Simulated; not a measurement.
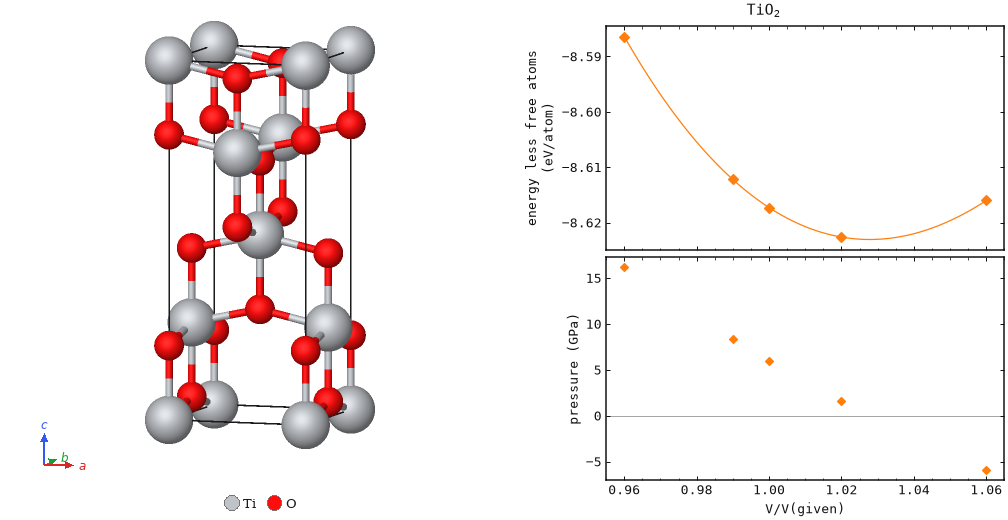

Method: periodic Kohn-Sham DFT of a crystal at fixed atoms, scaled to the stated factor times the given cell; pressure positive in compression, energy less spherical unpolarised free atoms. Level: PBE.

- method: all-electron LAPW
- relativity: scalar
- k mesh: 13×13×13
- occupations: Fermi–Dirac
- smearing width: 0.08 eV
- basis error target: 1 (meV/atom)
- nucleus: Gaussian

Cell as given: a = 5.458 Å, b = 5.458 Å, c = 5.458 Å, α = 139.43°, β = 139.43°, γ = 58.73°; 6 atoms.

Figure. Energy less free atoms and pressure against V/V(given) for TiO₂, space group I4_1/amd (No. 141). The conventional cell is drawn beside the plot.

V(given) is 11.36 Å³/atom.

A third-order Birch–Murnaghan fit gives V0 = 11.67 Å³/atom, B0 = 207 GPa and B′ = 3.9. The energy less free atoms is −8.5864 eV/atom at V/V(given) 0.96 and −8.6160 eV/atom at 1.06; the lowest computed point is at V/V(given) 1.02 (−8.6226 eV/atom). The pressure falls from 16.2 GPa at V/V(given) 0.96 to −5.9 GPa at 1.06, and changes sign near 1.03.

Keep in mind: shape and atomic fractions are frozen while scaling, which makes layered, chain and framework solids too stiff.

Timing: 5 timed runs behind this (inputs of 6 atoms) took 2.1 to 3.2 min of wall time each (median 2.4 min), on 2 threads of Arm Neoverse V2 or Intel Xeon Platinum 8375C (Ice Lake). Launch command: `dft run input.yaml --threads 2 --pin off --max-ram 6144MiB --backend cpu --events-out ev --progress --plain --runs-dir out`. The hosts were shared, and the program was a development build.
